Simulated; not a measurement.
The structure in question:

```
Ti Si
1.0
     6.25826    0.00000    0.00000
     0.00000    3.51377    0.00000
     0.00000    0.00000    4.81488
Ti Si
4 4
Cartesian
  4.2313 0.8784 1.7843
  2.0270 2.6353 3.0306
  5.1561 2.6353 4.1918
  1.1022 0.8784 0.6231
  3.4053 0.8784 4.1101
  2.8530 2.6353 0.7048
  5.9821 2.6353 1.7027
  0.2761 0.8784 3.1122
```

What would you see if this were drawn?

The structure is one of TiSi. It takes space group Pnma (No. 62) on a primitive orthorhombic lattice. In the cell are 4 Ti, 4 Si, which makes 4 formula units. Each Ti has seven Si at 2.47 to 2.66 Å. Each Si atom is coordinated by seven Ti and two Si (2.47 to 2.66 Å to Ti, 2.32 Å to Si). Some metal-metal contacts may not be counted. The bonds build a three-dimensional framework.

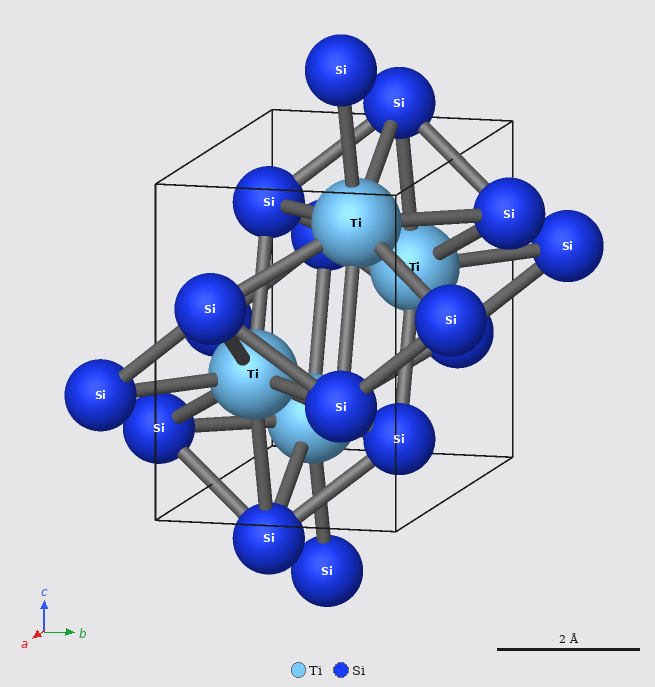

A ball-and-stick rendering, viewed slightly off an axis. The parallelepiped is the conventional unit cell. Some neighbours outside the box are added.

It derives from a structure listed in the Materials Project. The cell was then strained or its atoms displaced on purpose. An electronic-structure calculation with the program was run on it.

At this level of theory the cell isn't at rest (compressed, at 17 GPa), so its distances can differ from those at equilibrium, the more so the softer the solid.

Cost: the PBEsol single point behind this (8 atoms in its input) took 23 s on 2 threads of Intel Xeon Platinum 8259CL (Skylake/Cascade Lake), with a peak memory of 0.74 GiB. Launch command: `dft run input.yaml --threads 2 --pin off --max-ram 5120MiB --backend cpu --events-out ev --progress --plain --runs-dir out`. The host was shared, so the time is rough. The program was a development build.
